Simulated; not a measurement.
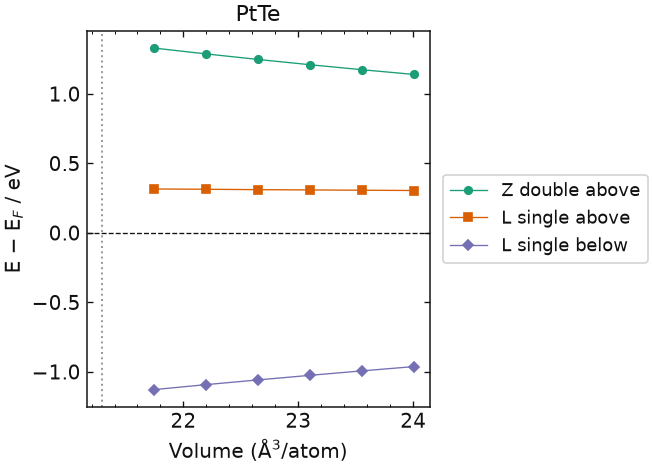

Levels at named k points against volume, from the Fermi level of each run. Each is named by its point, its degeneracy (spin aside) and its side of the Fermi level at the middle volume, where it is the nearest level on that side. One run is left out (dotted line).

System: PtTe, space group R-3m, 4 atoms in the primitive cell. The cell is scaled at fixed shape and fractional positions; at the middle volume, a = 3.963 Å, c = 19.983 Å (hexagonal axes). Method: PBEsol, all-electron LAPW, no spin polarisation, no spin-orbit coupling, 8×8×8 k mesh, Fermi-Dirac smearing of 0.05 eV.

| volume | Z double above (eV) | L single above (eV) | L single below (eV) |
| --- | --- | --- | --- |
| 21.75 Å³/atom | 1.33 | 0.32 | −1.13 |
| 22.20 Å³/atom | 1.29 | 0.31 | −1.09 |
| 22.65 Å³/atom | 1.25 | 0.31 | −1.06 |
| 23.10 Å³/atom | 1.21 | 0.31 | −1.02 |
| 23.56 Å³/atom | 1.17 | 0.31 | −0.99 |
| 24.01 Å³/atom | 1.14 | 0.30 | −0.96 |

> Estimate the levels at 21.29 Å³/atom.

Fits against the logarithm of the volume give +1.37 eV for Z double above, +0.32 eV for L single above and −1.16 eV for L single below. The run gives +1.37, +0.32 and −1.16 eV; the largest miss is under 0.01 eV.

> Does any of these levels cross the Fermi level?

No: each stays on its side over the whole range; the nearest approach is 0.30 eV.

Spin-orbit coupling is left out, which matters for Pt and Te. The Fermi level is that of this mesh and smearing. The pressure runs from 9 to −7 GPa along the series.

Time and hardware: 7 timed runs behind this (PBEsol single point; inputs of 4 atoms) needed 69 to 76 s of wall time each (median 70 s), on 2 threads of Arm Neoverse V2. Launch command: `dft run input.yaml --threads 2 --pin off --max-ram 8192MiB --backend cpu --events-out ev --progress --plain --runs-dir out`. The hosts were shared, and the program was a development build.
